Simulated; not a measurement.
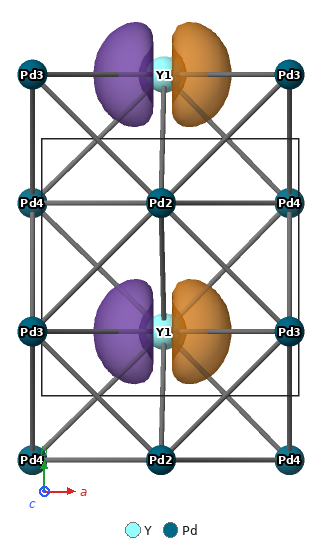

YPd3: one atom of the 4-atom cell (and its periodic copies) was moved a little. Density after less density before, orange at +0.08 and purple at −0.08 e/Å³, seen along the c axis; cell a = 4.07 Å, b = 4.07 Å, c = 4.07 Å, α = 90.00°, β = 90.00°, γ = 90.00°. The lobes lie largely inside the PAW sphere, where the density is a smoothed one.

Space group Pm-3m; the calculation finds a residual pressure of about 3 GPa at this fixed cell.

Theory: DFT r2SCAN, scalar-relativistic, plane waves, PAW.

### Which atom moved, and which way?

Y1 moved towards the orange lobe, to the right in the picture. In the run the shift was 0.05 Å along [1 0 0] in the axes of the cell drawn.

### How much does the computed force on the atom change?

The force on it changes by 0.35 eV/Å along the move, against it: a stiffness of about 7 eV/Å² for this sublattice shift.

Time and hardware: of two timed runs behind this (inputs of 4 atoms), the shorter took 40 s of wall time and the longer 98 s, on one thread of Arm Neoverse N1. The hosts were shared, so the times are rough. The program was a development build.
